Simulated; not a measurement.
Consider WBr6.

The calculation's input:

```
crystal:
  lattice:
    - [3.28023309, 1.89384346, 5.96551037]
    - [-3.28023309, 1.89384346, 5.96551037]
    - [0.0, -3.78768692, 5.96551037]
  atoms:
    - { symbol: W, position: [0.0, 0.0, 0.0] }
    - { symbol: Br, position: [0.22963767, 0.61673558, 0.91560507] }
    - { symbol: Br, position: [0.91560507, 0.22963767, 0.61673558] }
    - { symbol: Br, position: [0.61673558, 0.91560507, 0.22963767] }
    - { symbol: Br, position: [0.77036233, 0.38326442, 0.08439493] }
    - { symbol: Br, position: [0.08439493, 0.77036233, 0.38326442] }
    - { symbol: Br, position: [0.38326442, 0.08439493, 0.77036233] }
basis:
  ecutwfc: 420
kpoints:
  mp_grid: { grid: [6, 6, 6] }
hamiltonian:
  xc: pbe
scf:
  occupations: { method: gaussian, width: 0.02 }
output:
  forces: true
  stress: true
  eigenvalues: true
  write_density: true
  write_potential: true
  elf: true
  volumetric_format: npy
relax:
  adjacent_minimum: "off"
  f_tol: 0.01
  max_steps: 80
  cell: { stress_tol: 0.05 }
```

Launched as:

```sh
dft run input.yaml --threads 1 --pin off --max-ram 2560MiB --backend cpu --events-out ev --progress --plain --runs-dir out
```

Below, planes, directions and counts refer to the conventional cell (a = 7.00 Å, b = 7.00 Å, c = 18.71 Å, α = 90.00°, β = 90.00°, γ = 120.00°).

The fields are those of the run's last geometry, not of the input's.

Space group R-3; a structure taken from a database or generated by program, which may or may not match a known phase.

Level of theory: DFT PBE, scalar-relativistic, plane waves, PAW.

> Predict the valence pseudo-density and electron localisation function between the atoms.

W–Br (2.47 Å): ρ at the midpoint is about 0.62 e/Å³; the ELF is about 0.50 at the midpoint.

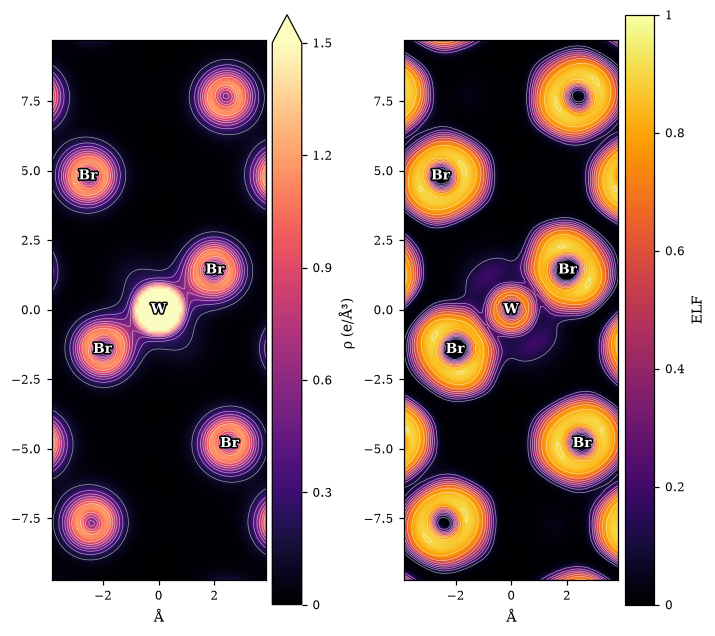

Computed valence pseudo-density and electron localisation function on the (010) plane of the conventional cell, in this order. Atoms just off the plane (Br, 0.3 Å away) can leave unmarked features too.

Core electrons are frozen (PAW), and the valence fields are smoothed inside the atomic spheres.

Timing: the PBE cell relaxation behind this (7 atoms in its input) took 87 s of wall time on one thread of Intel Xeon 6975P-C (Granite Rapids), with a peak memory of 0.69 GiB. The host was shared, and the program was a development build.
